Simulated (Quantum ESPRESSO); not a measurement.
## A series of single points on Al₂Cu

System: Al₂Cu (3 atoms in the cell).
Method: Kohn-Sham DFT of a periodic cell, LDA, GBRV 1.5 LDA, no spin polarisation (Quantum ESPRESSO 7.5).

The 7 runs differ only in the geometry, by an even scaling of the cell at fixed fractional positions. The structure derives from a Materials Project entry.

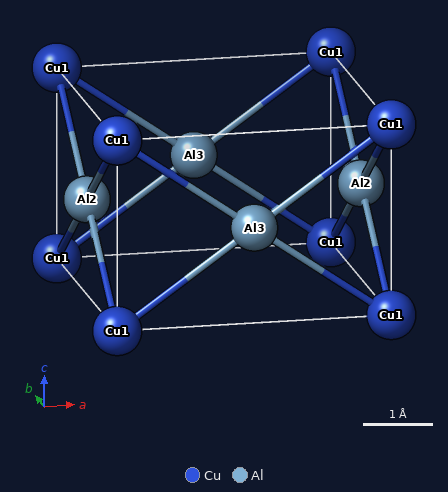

Figure 1. The structure of run 4 (ball-and-stick view of the cell of the calculation, seen slightly off an axis; atoms are numbered from 1 in the order of the input). An atom can appear more than once, as a periodic image.

**Input of run 4**
```
&CONTROL
  calculation = 'scf'
  prefix = 'pwscf'
  outdir = './tmp'
  pseudo_dir = './pseudo'
  tprnfor = .true.
  tstress = .true.
  disk_io = 'nowf'
/
&SYSTEM
  ibrav = 0
  nat = 3
  ntyp = 2
  ecutwfc = 56
  ecutrho = 448
  nbnd = 19
  occupations = 'smearing'
  smearing = 'fd'
  degauss = 0.00367493
/
&ELECTRONS
  conv_thr = 6d-10
  electron_maxstep = 120
  mixing_beta = 0.5
/
ATOMIC_SPECIES
Cu    63.5460 cu_lda_v1.2.uspp.F.UPF
Al    26.9815 al_lda_v1.uspp.F.UPF
CELL_PARAMETERS angstrom
   4.1051820000    0.0000000000    0.0000000000
   0.0000000000    4.1051820000    0.0000000000
   0.0000000000    0.0000000000    2.8913130000
ATOMIC_POSITIONS crystal
Cu     0.0000000000    0.0000000000    0.0000000000
Al     0.0000000000    0.5000000000    0.5000000000
Al     0.5000000000    0.0000000000    0.5000000000
K_POINTS automatic
7 7 9 0 0 0
```

Command:
```bash
OMP_NUM_THREADS=1 mpirun -n 2 pw.x -nk 2 -in pw.in > pw.out
```

Run 2 differs from it as follows:
```diff
-   4.1051820000    0.0000000000    0.0000000000
-   0.0000000000    4.1051820000    0.0000000000
-   0.0000000000    0.0000000000    2.8913130000
+   4.0496997663    0.0000000000    0.0000000000
+   0.0000000000    4.0496997663    0.0000000000
+   0.0000000000    0.0000000000    2.8522364125
```

**Results, with one run withheld**

| run | volume per atom (Å³) | free energy per atom, from the lowest run given (meV) | pressure (GPa) |
| --- | --- | --- | --- |
| 1 | 15.267 | 0.00 | 0.69 |
| 2 | 15.592 | ? | ? |
| 3 | 15.917 | 5.44 | −3.43 |
| 4 | 16.242 | 13.89 | −5.10 |
| 5 | 16.567 | 25.55 | −6.60 |
| 6 | 16.892 | 40.08 | −7.96 |
| 7 | 17.216 | 57.13 | −9.14 |

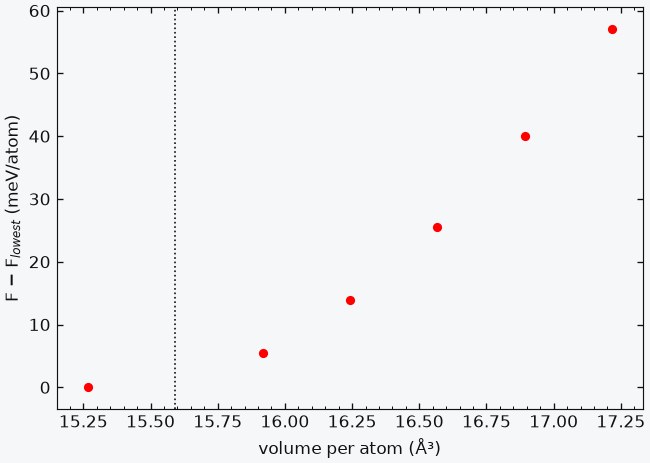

Figure 2. Free energy per atom of the runs given; the dotted line marks run 2.

Estimate the energy of run 2 from the others.

A cubic polynomial in V^(−2/3) (the Birch–Murnaghan form), fitted to the 6 runs given, misses them by at most 0.01 meV per atom. With x = V^(−2/3) − 0.15537 Å⁻², it reads F = 16.688 − 5317.3 x + 4.1143e+05 x² + 8.6577e+05 x³ (meV per atom). At run 2 it gives 0.67 meV per atom, and the run itself gives 0.65. The slope of the fit gives a pressure −dF/dV of −1.38 GPa there, and the run prints −1.47 GPa. The two needn't agree exactly: the fit is approximate, and the printed stress is taken on a finite basis. The fit has its minimum at 15.378 Å³ per atom, where V d²F/dV² gives 104 GPa. Cell shape and fractional positions are held, so this is the stiffness under even scaling; the relaxed bulk modulus wasn't computed.

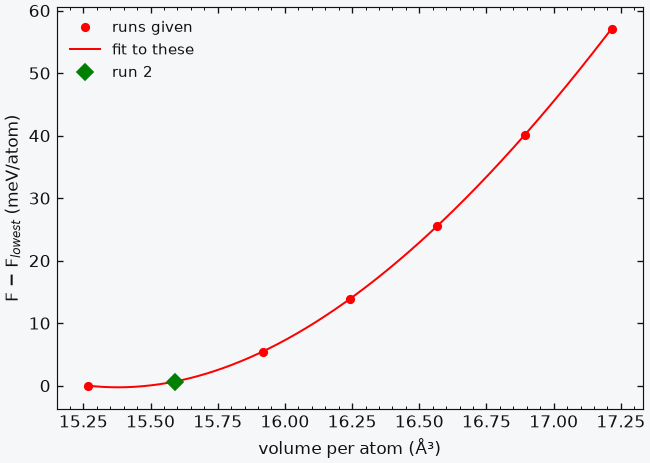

Figure 3. The fit and the withheld run.

**Some lines of the output (run 2)**
```
[...]
     total energy              =    -416.84902518 Ry
     total energy              =    -416.84930706 Ry
     total energy              =    -416.84972414 Ry
     total energy              =    -416.84969681 Ry
     total energy              =    -416.84972729 Ry
     total energy              =    -416.84973212 Ry
     total energy              =    -416.84973263 Ry
     total energy              =    -416.84973266 Ry
     total energy              =    -416.84973265 Ry
     the Fermi energy is     9.4068 ev
!    total energy              =    -416.84973265 Ry
     The total energy is F=E-TS. E is the sum of the following terms:
     Computing stress (Cartesian axis) and pressure
          total   stress  (Ry/bohr**3)                   (kbar)     P=      -14.73
```

Notes on the run: negative rho.

Run times: 7 timed runs behind this (LDA single point; inputs of 3 atoms) needed 20 to 30 s of wall time each (median 24 s), on 2 MPI ranks of Arm Neoverse V2. The hosts were shared, so the times are rough.
